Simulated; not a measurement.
CsCdCl$_{3}$: several calculations on one system

Part 1: Relaxation

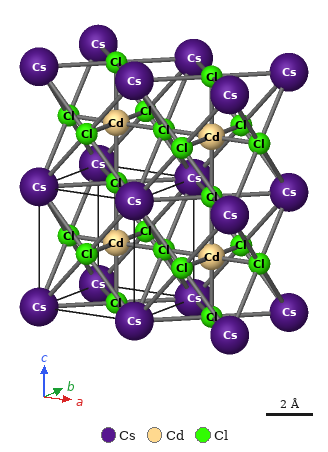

A crystal of CsCdCl3 (set up in P4/mmm), before the relaxation. A ball-and-stick model of the cell of the calculation, repeated 2 × 1 × 2 with one cell outlined, seen from a free direction.

Case: biaxial strain in the a-b plane of -6.0 %; c and atoms relaxed.

All numbers below come from an electronic-structure code, DFT r2SCAN, scalar-relativistic, plane waves, PAW.

The input:
```yaml
crystal:
  lattice:
    - [4.9418641766, 0.0, 0.0]
    - [0.0, 4.9418641766, 0.0]
    - [0.0, 0.0, 5.4465651989]
  atoms:
    - { symbol: Cs, position: [0.0, 0.0, 0.0] }
    - { symbol: Cd, position: [0.5, 0.5, 0.5] }
    - { symbol: Cl, position: [0.0, 0.5, 0.5] }
    - { symbol: Cl, position: [0.5, 0.0, 0.5] }
    - { symbol: Cl, position: [0.5, 0.5, 0.0] }
basis:
  ecutwfc: 500
kpoints:
  mp_grid: { grid: [6, 6, 6] }
hamiltonian:
  xc: r2scan
scf:
  occupations: { method: gaussian, width: 0.02 }
output:
  forces: true
  stress: true
  eigenvalues: true
relax:
  adjacent_minimum: "off"
  f_tol: 0.008
  max_steps: 40
  cell: { stress_tol: 0.015, fix: [a, b, gamma] }
```

Command:
```bash
dft run input.yaml --threads 1 --pin off --max-ram 2560MiB --backend cpu --events-out ev --progress --plain --runs-dir out
```

Q: Predict the outcome.

A: After 3 accepted moves (4 points after the start) the energy has fallen by 3.2 meV per cell of the calculation. All forces vanish by symmetry, so only the cell relaxes. The pressure goes from 4.63 to 4.18 GPa. At 1 point the geometry stayed and the basis and grid were re-selected for the new cell (energy shift of 0.2 meV per cell of the calculation at most each time). The atoms keep their places relative to the cell (all moves are under 0.005 Å). The drawn cell changes as follows: a = b unchanged at 4.942 Å, c 5.447 → 5.509 Å (+1.1 %); the volume changes by +1.1 %. Among the contacts that change: Cd2–Cl5 2.723 → 2.754 Å, Cs1–Cl3 3.677 → 3.700 Å. The space group stays P4/mmm (No. 123). The run took 88 s on 1 thread of Intel(R) Xeon(R) Platinum 8259CL CPU @ 2.50GHz (Skylake/Cascade Lake), on a shared host, peak memory 0.86 GiB.

The end point in the same view:

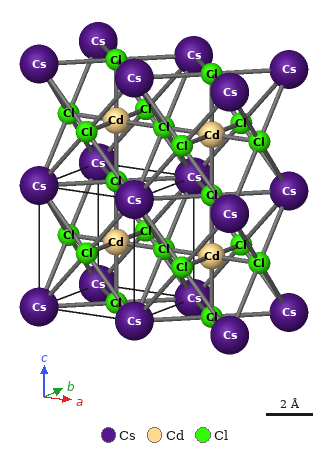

Part 2: Relaxation

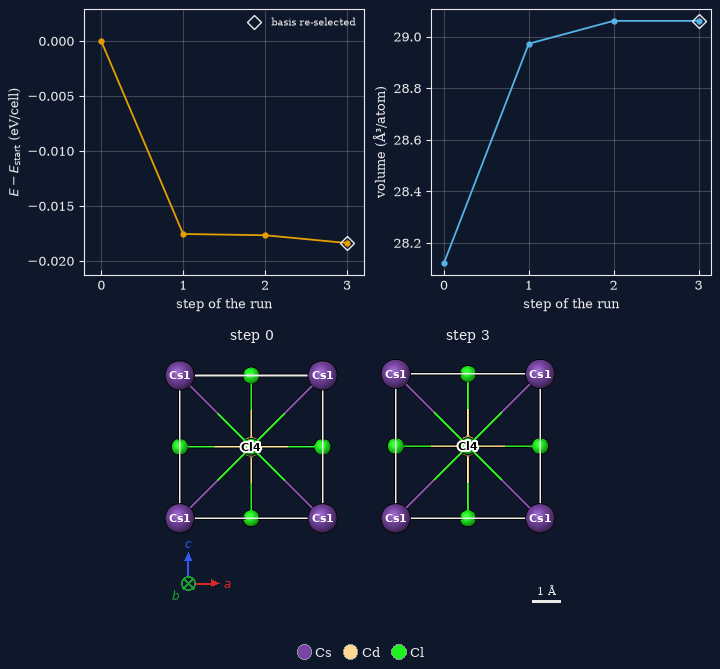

First and last geometry of a relaxation of solid CsCdCl3 (set up in Pm-3m), with the history of the run. A ball-and-stick model of the cell of the calculation, seen along the b axis.

All numbers below come from an electronic-structure code, DFT r2SCAN, scalar-relativistic, plane waves, PAW.

Input file:
```yaml
crystal:
  lattice:
    - [5.2, 0.0, 0.0]
    - [0.0, 5.2, 0.0]
    - [0.0, 0.0, 5.2]
  atoms:
    - { symbol: Cs, position: [0.0, 0.0, 0.0] }
    - { symbol: Cd, position: [0.5, 0.5, 0.5] }
    - { symbol: Cl, position: [0.0, 0.5, 0.5] }
    - { symbol: Cl, position: [0.5, 0.0, 0.5] }
    - { symbol: Cl, position: [0.5, 0.5, 0.0] }
basis:
  ecutwfc: 500
kpoints:
  mp_grid: { grid: [6, 6, 6] }
hamiltonian:
  xc: r2scan
scf:
  occupations: { method: gaussian, width: 0.02 }
output:
  forces: true
  stress: true
  eigenvalues: true
  write_density: true
  write_potential: true
  elf: true
  volumetric_format: npy
relax:
  adjacent_minimum: "off"
  f_tol: 0.005
  max_steps: 80
  cell: { stress_tol: 0.05 }
```

Run as
```bash
dft run input.yaml --threads 1 --pin off --max-ram 2560MiB --backend cpu --events-out ev --progress --plain --runs-dir out
```

What do the curves and the structures tell?

It converged. No atom moves by more than 0.005 Å relative to the cell. Cell: a = b = c 5.200 → 5.257 Å (+1.1 %). Volume +3.3 %. Near-neighbour distances that change, for instance: Cs1–Cl3 3.677 → 3.717 Å, Cd2–Cl3 2.600 → 2.629 Å. Over 2 accepted moves (3 points after the start) the energy falls by 18.4 meV per cell of the calculation. All forces vanish by symmetry, so only the cell relaxes. Pressure: 1.28 GPa at the start and 0.01 GPa at the end. The SCF was repeated once at an unchanged geometry on a basis and grid sized afresh for the cell, which shifted the energy by 0.7 meV per cell of the calculation at most.

```
step  E − E(0), meV/atom  pressure, GPa  volume, Å³/atom                      note
   0                0.00           1.28           28.122                          
   1               -3.51           0.12           28.973                          
   2               -3.53           0.01           29.062                          
   3               -3.67           0.01           29.062  same geometry, new basis
```

Part 3: Series

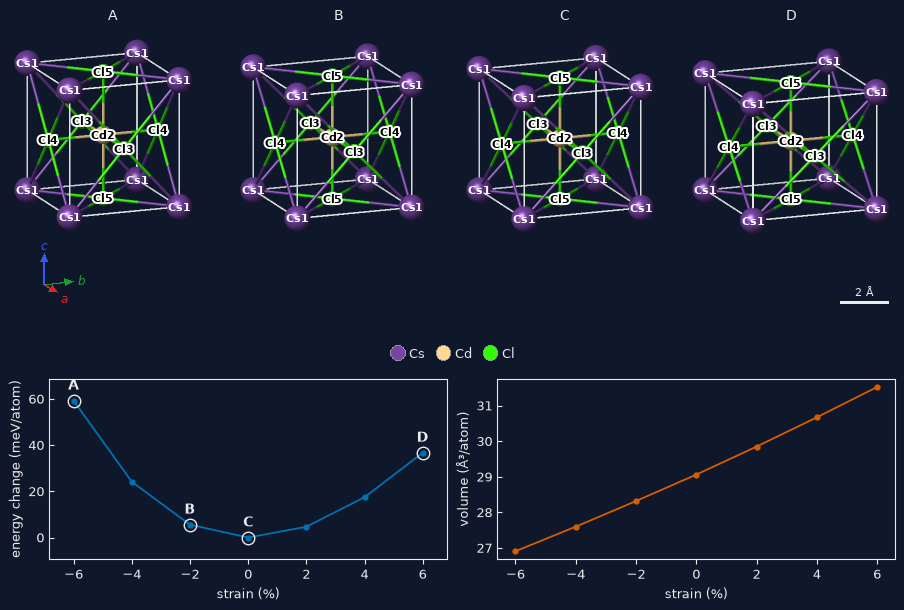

Members of a series of calculations on crystalline CsCdCl$_{3}$ (set up in Pm-3m), marked on the first curve. The picture is a ball-and-stick view of the cell of the calculation, seen slightly off an axis.

Computed with an electronic-structure code, DFT r2SCAN, scalar-relativistic, plane waves, PAW. Set-up: plane-wave cutoff 500 eV; k-point mesh 6 × 6 × 6; occupations gaussian; smearing width 0.02 eV; no spin polarisation.

**Describe the series.**

Biaxial strain in the a–b plane, c and atoms relaxed. A (strain −6.0 %): energy change 59.3 meV/atom, volume 26.91 Å³ per atom. B (strain −2.0 %): energy change 5.6 meV/atom, volume 28.32 Å³ per atom. C (strain 0.0 %): energy change 0.0 meV/atom, volume 29.06 Å³ per atom. D (strain 6.0 %): energy change 36.7 meV/atom, volume 31.52 Å³ per atom. The rest compares A with D. The volume changes by +17.2 %, with a = b 4.942 → 5.573 Å (+12.8 %), c 5.509 → 5.075 Å (−7.9 %). Near-neighbour distances before and after: Cl–Cs 3.494 → 3.941 Å, Cd–Cl 2.471 → 2.786 Å, Cd–Cl 2.754 → 2.538 Å.
